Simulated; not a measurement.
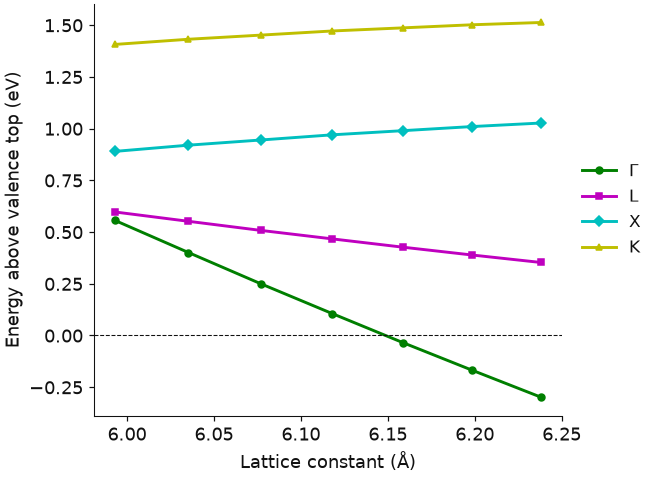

Lowest conduction level at each named k point, counted from the valence-band top at Γ. A negative value at Γ means that the s-like level, then filled, lies under the p-like triplet: the bands are inverted and there is no gap.

System: zincblende GaSb, space group F-43m, 2 atoms in the primitive cell. The cell is scaled uniformly. revPBE, built-in PAW, no spin polarisation, no spin-orbit coupling, 8×8×8 k mesh, 420 eV cutoff.

**How does each level move from a = 5.993 Å to a = 6.238 Å?**

Γ falls by 0.86 eV, L falls by 0.25 eV, X rises by 0.14 eV and K rises by 0.10 eV.

**Where does the gap at Γ close?**

The gap at Γ closes near a = 6.149 Å, by interpolation; on the side of negative values the bands are inverted.

**What are the deformation potentials dE/d ln V?**

Straight lines against ln V have slopes of −7.1 eV at Γ, −2.0 eV at L, +1.1 eV at X and +0.9 eV at K.

The values:
```
       cell  Γ (eV)  L (eV)  X (eV)  K (eV)
a = 5.993 Å    0.56    0.60    0.89    1.41
a = 6.035 Å    0.40    0.55    0.92    1.43
a = 6.077 Å    0.25    0.51    0.95    1.45
a = 6.118 Å    0.11    0.47    0.97    1.47
a = 6.159 Å   −0.03    0.43    0.99    1.49
a = 6.199 Å   −0.17    0.39    1.01    1.50
a = 6.238 Å   −0.30    0.35    1.03    1.51
```

The PAW data sets were made with another functional. Spin-orbit coupling is left out, which matters for Sb. LDA, GGA and most meta-GGA functionals understate gaps. Measured GaSb has a positive gap at its own volume; this functional understates it.

Wall times with 2 atoms in the input: revPBE single point (6 runs), 1.2 to 2.1 s each on 2 threads of Intel Xeon Platinum 8488C (Sapphire Rapids); revPBE band structure, 5.1 s on 2 threads of AMD EPYC 7R43 (Zen 3). Launch command of the longest: `dft run input.yaml --threads 2 --pin off --max-ram 5632MiB --backend cpu --events-out ev --progress --plain --runs-dir out`. The times give a sense of scale, and aren't a controlled comparison. The hosts were shared, and the program was a development build.
